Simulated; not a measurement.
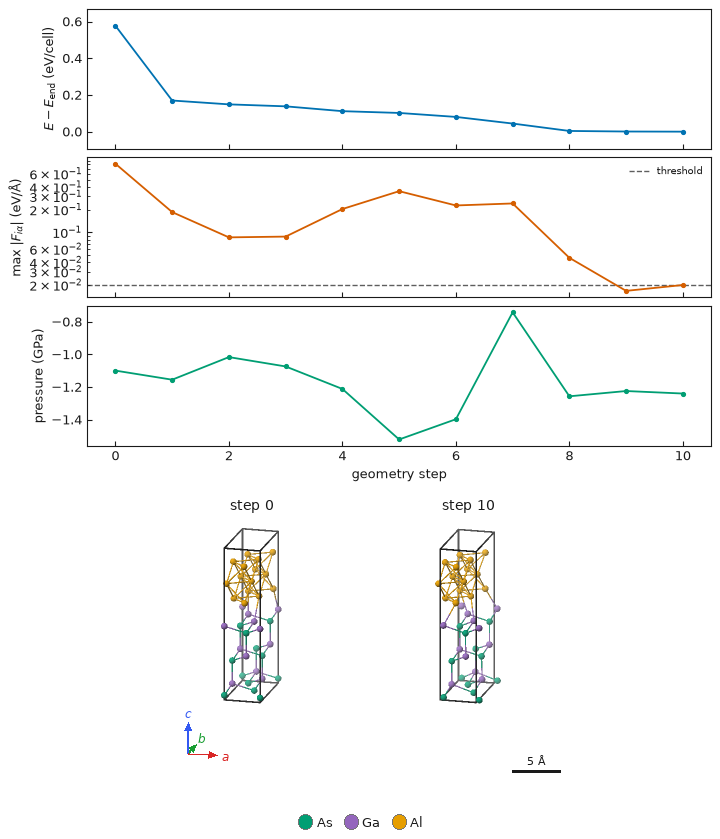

First and last geometry of a relaxation of an interface cell of composition Al5Ga3As3, with the history of the run. A ball-and-stick model of the cell of the calculation, seen slightly off an axis.

Case: film shifted by (0, 0) in the plane.

The calculation used DFT PBE, scalar-relativistic, plane waves, PAW.

Input
```yaml
crystal:
  lattice:
    - [4.0626003623, 0.0, 0.0]
    - [-2.0313001812, 10.5549453575, 0.0]
    - [0.0, 0.0, 16.387428229]
  atoms:
    - { symbol: As, position: [0.6666666667, 0.3333333333, 0.0305111939] }
    - { symbol: As, position: [1.0, 1.0, 0.0305111939] }
    - { symbol: As, position: [0.3333333333, 0.6666666667, 0.0305111939] }
    - { symbol: Ga, position: [0.4444444444, 0.8888888889, 0.0811155239] }
    - { symbol: Ga, position: [0.7777777778, 0.5555555556, 0.0811155239] }
    - { symbol: Ga, position: [0.1111111111, 0.2222222222, 0.0811155239] }
    - { symbol: As, position: [0.7777777778, 0.5555555556, 0.232928514] }
    - { symbol: As, position: [1.1111111111, 1.2222222222, 0.232928514] }
    - { symbol: As, position: [0.4444444444, 0.8888888889, 0.232928514] }
    - { symbol: Ga, position: [0.5555555556, 1.1111111111, 0.283532844] }
    - { symbol: Ga, position: [0.8888888889, 0.7777777778, 0.283532844] }
    - { symbol: Ga, position: [0.2222222222, 0.4444444444, 0.283532844] }
    - { symbol: As, position: [0.8888888889, 0.7777777778, 0.4353458341] }
    - { symbol: As, position: [1.2222222222, 1.4444444444, 0.4353458341] }
    - { symbol: As, position: [0.5555555556, 1.1111111111, 0.4353458341] }
    - { symbol: Ga, position: [0.6666666667, 1.3333333333, 0.4859501641] }
    - { symbol: Ga, position: [1.0, 1.0, 0.4859501641] }
    - { symbol: Ga, position: [0.3333333333, 0.6666666667, 0.4859501641] }
    - { symbol: Al, position: [0.3333333333, 0.6666666667, 0.6378959097] }
    - { symbol: Al, position: [0.1333333333, 0.2666666667, 0.6378959097] }
    - { symbol: Al, position: [0.7333333333, 0.4666666667, 0.6378959097] }
    - { symbol: Al, position: [-0.0666666667, -0.1333333333, 0.6378959097] }
    - { symbol: Al, position: [0.5333333333, 0.0666666667, 0.6378959097] }
    - { symbol: Al, position: [-0.1727708062, 0.6631000675, 0.7591460148] }
    - { symbol: Al, position: [-0.3727708062, 0.2631000675, 0.7591460148] }
    - { symbol: Al, position: [0.2272291938, 0.4631000675, 0.7591460148] }
    - { symbol: Al, position: [-0.5727708062, -0.1368999325, 0.7591460148] }
    - { symbol: Al, position: [0.0272291938, 0.0631000675, 0.7591460148] }
    - { symbol: Al, position: [-0.6788749457, 0.6595334683, 0.88039612] }
    - { symbol: Al, position: [-0.8788749457, 0.2595334683, 0.88039612] }
    - { symbol: Al, position: [-0.2788749457, 0.4595334683, 0.88039612] }
    - { symbol: Al, position: [-1.0788749457, -0.1404665317, 0.88039612] }
    - { symbol: Al, position: [-0.4788749457, 0.0595334683, 0.88039612] }
basis:
  ecutwfc: 420
kpoints:
  mp_grid: { grid: [9, 4, 2] }
hamiltonian:
  xc: pbe
scf:
  occupations: { method: gaussian, width: 0.1 }
output:
  forces: true
  stress: true
  eigenvalues: true
  populations: true
  write_density: true
  write_potential: true
  elf: true
  volumetric_format: npy
relax:
  adjacent_minimum: "off"
  f_tol: 0.02
  max_steps: 70
  cell: { fix: [a, b, gamma, alpha, beta], stress_tol: 0.15 }
```

Launched with:
```bash
dft run input.yaml --threads 4 --pin off --max-ram 10240MiB --backend cpu --events-out ev --progress --plain --runs-dir out
```

What do the curves and the structures tell?

The run was cut off at its time limit before it had confirmed the relaxation, so the last structure need not be the relaxed one. The largest move relative to the cell is that of Al23, 0.54 Å along −a. Largest moves by element: Al 0.54 Å, Ga 0.46 Å, As 0.45 Å. The drawn cell changes as follows: a unchanged at 4.063 Å, b unchanged at 10.749 Å, c 16.387 → 16.304 Å (−0.5 %); the volume changes by −0.5 %. Near-neighbour distances that change, for instance: As1–Al30 3.262 → 2.644 Å, Ga16–Al20 3.290 → 2.706 Å, As2–Al33 3.230 → 2.660 Å, Ga17–Al23 3.290 → 2.730 Å. Bond angles that change, for instance: Ga6–As1–Al31 121.9° → 142.8°, Ga5–As3–Al29 109.3° → 130.2°, As13–Ga18–Al19 109.5° → 127.6°. After 10 geometry steps the energy has fallen by 0.577 eV per cell of the calculation. Largest force component: 0.82 eV/Å at the start, 0.02 eV/Å at the end. The pressure goes from −1.10 to −1.24 GPa.

The PBE cell relaxation behind this (33 atoms in its input) was stopped at its time limit after 63 min of wall time on 4 threads of Intel Xeon at 2.5 GHz (Skylake/Cascade Lake), with a peak memory of 5.1 GiB. The host was shared, so the time is rough. The program was a development build.
